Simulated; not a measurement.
Start from this file.

```xyz
12
Lattice="4.0206 0.0000 0.0000 -2.0103 3.4819 0.0000 0.0000 0.0000 19.7634" Properties=species:S:1:pos:R:3 pbc="T T T"
Ge    0.0000    0.0000   18.4688
Ge    0.0000    2.3213   17.6253
Ge    0.0000    0.0000   15.3137
Ge    0.0000    2.3213   14.4702
Ge    2.0103    1.1606    5.2932
Ge    0.0000    0.0000    4.4497
Ge    2.0103    1.1606    2.1381
Ge    0.0000    0.0000    1.2946
Ge    0.0000    2.3213   11.8810
Ge    2.0103    1.1606   11.0375
Ge    0.0000    2.3213    8.7259
Ge    2.0103    1.1606    7.8824
```

> Characterise the structure given above.

The element is germanium. The lattice is rhombohedral (trigonal R) and the space group R-3m (No. 166). The cell holds twelve atoms. Ge takes two kinds of site: 6c with four Ge in a tetrahedral arrangement at 2.47 to 2.59 Å; 6c with three Ge in a trigonal pyramidal arrangement at 2.47 Å. The contacts within bonding distance build Ge layers parallel to (001).

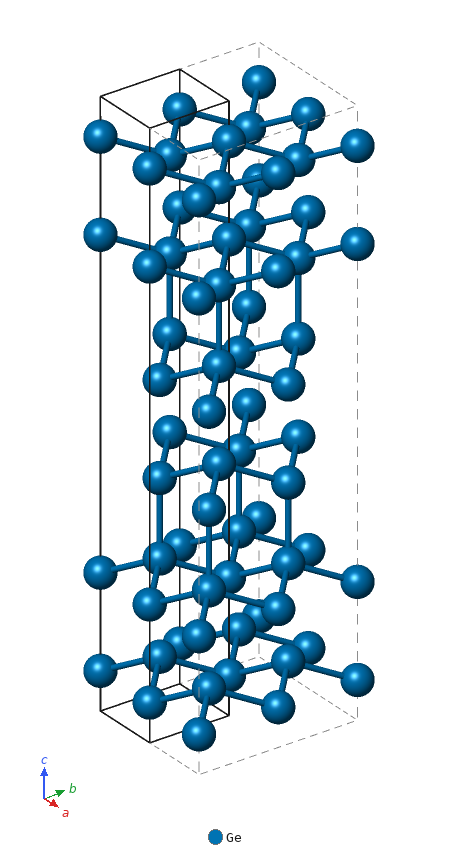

An orthographic ball-and-stick view of the structure, slightly off an axis. The solid frame is a single conventional unit cell within a 2×2×1 block. Colours: germanium blue.

The initial geometry was a structure listed in the Materials Project, with elements exchanged, so it need not be a known form of the compound. The geometry was optimised with the program, DFT r2SCAN, scalar-relativistic, plane waves, PAW.

Time and hardware: the r2SCAN cell relaxation behind this (4 atoms in its input) took 6.3 min on one thread of AMD EPYC 7R43 (Zen 3), with a peak memory of 1 GiB. Command: `dft run input.yaml --threads 1 --pin off --max-ram 2560MiB --backend cpu --events-out ev --progress --plain --runs-dir out`. The host was shared, so the time is rough. The program was a development build.
